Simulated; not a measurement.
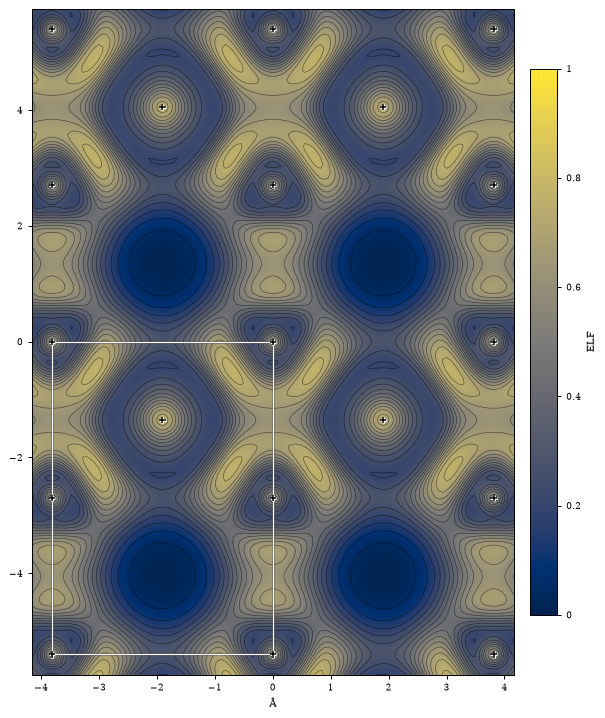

The electron localisation function on a plane through atoms (crosses mark nuclei in the plane).

Level of theory: DFT PBEsol, scalar-relativistic, plane waves, PAW.

Candidates:
A. Si2Ni, a = 6.42 Å, b = 3.81 Å, c = 3.81 Å, α = 90.00°, β = 122.91°, γ = 90.00°. Space group C2/m; a cell that goes back to a database of computed crystals (as listed there, or changed since), not necessarily the ambient phase; computed without spin polarisation.
B. WC, a = 4.35 Å, b = 4.35 Å, c = 4.35 Å, α = 90.00°, β = 90.00°, γ = 90.00°. Space group Fm-3m; a cell that goes back to a database of computed crystals (as listed there, or changed since), not necessarily the ambient phase.

Question: Which candidate gave the map?

Answer: Candidate A: Si2Ni on the (101̄) plane of the conventional cell, which holds Si and Ni.

Wall times: PBEsol single point (4 atoms), 10 s; PBEsol relaxation (6 atoms), 2.7 min. They ran on one thread of Arm Neoverse V2. The times give a sense of scale, and aren't a controlled comparison. The hosts were shared, so the times are rough. The program was a development build.
